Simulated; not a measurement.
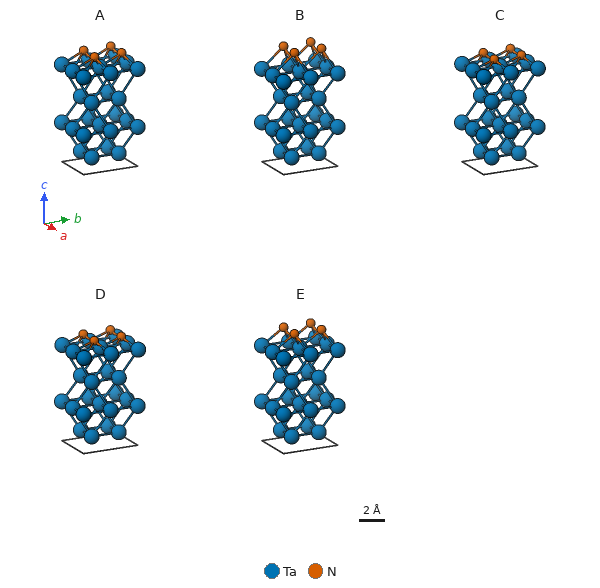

5 geometries from one constrained relaxation of a slab of composition Ta$_{4}$N (cut from the Im-3m phase), in shuffled order. A ball-and-stick model of the 2 × 2 repeat of the cell, outlined in the plane, without the vacuum, seen slightly off an axis.

Case: N put at a hollow Ta-Ta-Ta site. The slab is the (1 1 0) face of Ta with N on it. 2 atoms are held fixed.

All numbers below come from DFT PBEsol, scalar-relativistic, plane waves, PAW. (plane-wave cutoff 420 eV; k-point mesh 11 × 11 × 1; occupations gaussian; smearing width 0.1 eV; no spin polarisation; dipole correction; atoms relaxed in a fixed cell; force threshold 0.03 eV/Å; at most 70 steps)

Put them in the order of the run, from the start to the converged end.

Answer. B, E, A, C, D. They are steps 0, 1, 2, 3, 6, at +3.874 eV per cell of the calculation, +2.173 eV per cell of the calculation, +0.600 eV per cell of the calculation, +0.107 eV per cell of the calculation relative to the last. The energy falls by 3.874 eV per cell of the calculation in 5 accepted moves (6 points after the start). Largest force component left free by the constraints: 4.7 eV/Å at the start, 0.014 eV/Å at the end. 1 step only repeated the SCF at the same geometry. The N atom moves most: 0.75 Å along the normal (−c). By element the largest moves are N 0.75 Å, Ta 0.25 Å. The lattice vectors keep their values. Among the contacts that change: N–Ta 2.598 → 1.959 Å, N–Ta 3.609 → 3.036 Å, N–Ta 2.419 → 1.958 Å, Ta–Ta 3.210 → 3.458 Å. Bond angles that change, for instance: Ta–N–Ta 78.3° → 113.7°, Ta–N–Ta 68.9° → 93.0°. The run took 66 s on 2 threads of Intel(R) Xeon(R) Platinum 8488C (Sapphire Rapids), on a shared host, peak memory 0.57 GiB.

Limits of the set-up: the cell has an odd number of electrons but was run without spin polarisation; the periodic images lie only 2.8 Å apart, so the values are limited by the cell's size.
